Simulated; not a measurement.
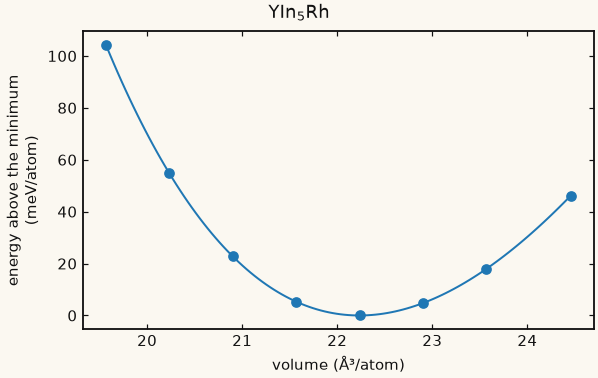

The picture above shows the energy above the minimum against volume for YIn₅Rh, space group P4/mmm (No. 123).

The given structure:
```yaml
crystal:
  lattice:
    - [4.59108, 0.00000, 0.00000]
    - [0.00000, 4.59108, 0.00000]
    - [0.00000, 0.00000, 7.38426]
  atoms:
    - { symbol: Y, position: [0.00000, 0.00000, 0.00000] }
    - { symbol: In, position: [0.00000, 0.50000, 0.30051] }
    - { symbol: In, position: [0.00000, 0.50000, 0.69949] }
    - { symbol: In, position: [0.50000, 0.00000, 0.30051] }
    - { symbol: In, position: [0.50000, 0.00000, 0.69949] }
    - { symbol: In, position: [0.50000, 0.50000, 0.00000] }
    - { symbol: Rh, position: [0.00000, 0.00000, 0.50000] }
```

Method: third-order Birch-Murnaghan fit to density functional energies at scaled volumes of the given relaxed cell, shape and atoms relaxed at each volume; energies count from the fitted minimum; plane waves with PAW datasets, Γ-centred k mesh. Level: PBEsol, no spin polarisation.

```tsv
setting	value
wave cutoff	420 eV
k mesh	8×8×6
occupations	Gaussian
smearing width	0.1 eV
```

From this curve and the settings, what does the calculation give for the pressure at the same points?

The pressure falls from 14.20 GPa at volume 19.567 Å³/atom to −6.02 GPa at 24.459 Å³/atom, and changes sign near 22.23 Å³/atom.

```json
{"volume (Å³/atom)": "19.567", "pressure (GPa)": "14.20"}
{"volume (Å³/atom)": "20.234", "pressure (GPa)": "9.66"}
{"volume (Å³/atom)": "20.901", "pressure (GPa)": "5.84"}
{"volume (Å³/atom)": "21.568", "pressure (GPa)": "2.65"}
{"volume (Å³/atom)": "22.235", "pressure (GPa)": "0.00"}
{"volume (Å³/atom)": "22.902", "pressure (GPa)": "-2.21"}
{"volume (Å³/atom)": "23.569", "pressure (GPa)": "-4.05"}
{"volume (Å³/atom)": "24.459", "pressure (GPa)": "-6.02"}
```

Wall times with 7 atoms in the input, where recorded: PBEsol fixed-volume relaxation (7 runs), 19 to 28 s each; PBEsol cell relaxation, 33 s. They ran on 2 threads of AMD EPYC 9R45 (Zen 5). Launch command: `dft run input.yaml --threads 2 --pin off --max-ram 5120MiB --backend cpu --events-out ev --progress --plain --runs-dir out`. This isn't a like-for-like benchmark. The hosts were shared with other jobs. The program was a development build.
